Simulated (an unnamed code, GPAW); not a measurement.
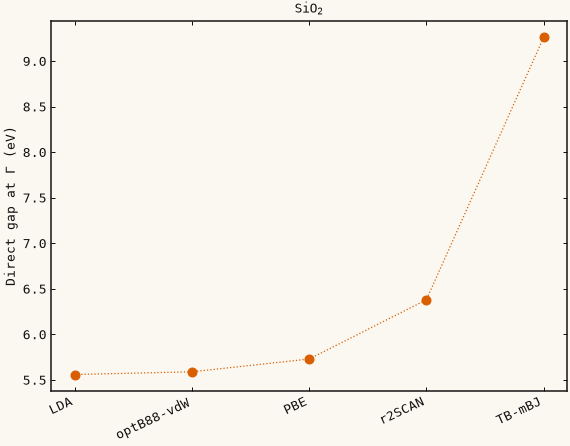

Direct gap at Γ, by several methods on one cell of SiO$_{2}$, space group R32, 9 atoms in the primitive cell; a = 7.951 Å, c = 7.850 Å (hexagonal axes). All runs are without spin-orbit coupling and carry no moments. The cell is at 4 GPa in PBE.

| method | program | Γ (eV) |
| --- | --- | --- |
| LDA | unnamed code | 5.56 |
| optB88-vdW | GPAW | 5.59 |
| PBE | unnamed code | 5.73 |
| r2SCAN | unnamed code | 6.38 |
| TB-mBJ | GPAW | 9.26 |

What does HSE06 give? It was run as: HSE06, unnamed-code PAW, 4×4×4 k mesh, 420 eV cutoff, Fermi-Dirac smearing of 0.05 eV (unnamed code).

HSE06 gives 7.48 eV at Γ, which is +1.75 eV from PBE at Γ.

How do the methods rank at Γ?

From low to high: LDA 5.56, optB88-vdW 5.59, PBE 5.73, r2SCAN 6.38, HSE06 7.48, TB-mBJ 9.26 eV. Too close to rank are LDA against optB88-vdW (different programs, potentials, meshes and cutoffs).

Settings. LDA: unnamed-code PAW, 5×5×5 k mesh, 420 eV cutoff, Fermi-Dirac smearing of 0.05 eV (unnamed code). optB88-vdW: GPAW PAW data sets (gpaw-data 1.2.1), 4×4×4 k mesh, 800 eV cutoff, Fermi-Dirac smearing of 0.05 eV (GPAW 26.7.0). PBE: unnamed-code PAW, 5×5×5 k mesh, 420 eV cutoff, Fermi-Dirac smearing of 0.05 eV (unnamed code). r2SCAN: unnamed-code PAW, 5×5×5 k mesh, 500 eV cutoff, Fermi-Dirac smearing of 0.05 eV (unnamed code). TB-mBJ: GPAW PAW data sets for LDA (gpaw-data 1.2.1), 4×4×4 k mesh, 800 eV cutoff, Fermi-Dirac smearing of 0.05 eV (GPAW 26.7.0).

These are six of the 10 methods that were run on this cell. The runs come from different programs and meshes, which adds differences of its own. The usual form of SiO2 is α-quartz. LDA, optB88-vdW, r2SCAN, HSE06 and TB-mBJ: the PAW data sets were made with another functional. LDA, GGA and most meta-GGA functionals understate gaps. TB-mBJ: this is a model potential built to give gaps, with no total energy.

Cost (inputs of 9 atoms), wall time: PBE band structure in the unnamed code, 12 s on 4 threads; HSE06 single point in the unnamed code, 24 s on one NVIDIA H100 GPU, with 2 threads; r2SCAN band structure in the unnamed code, 42 s on 4 threads. This isn't a like-for-like benchmark. The hosts were shared with other jobs. The unnamed code was a development build.
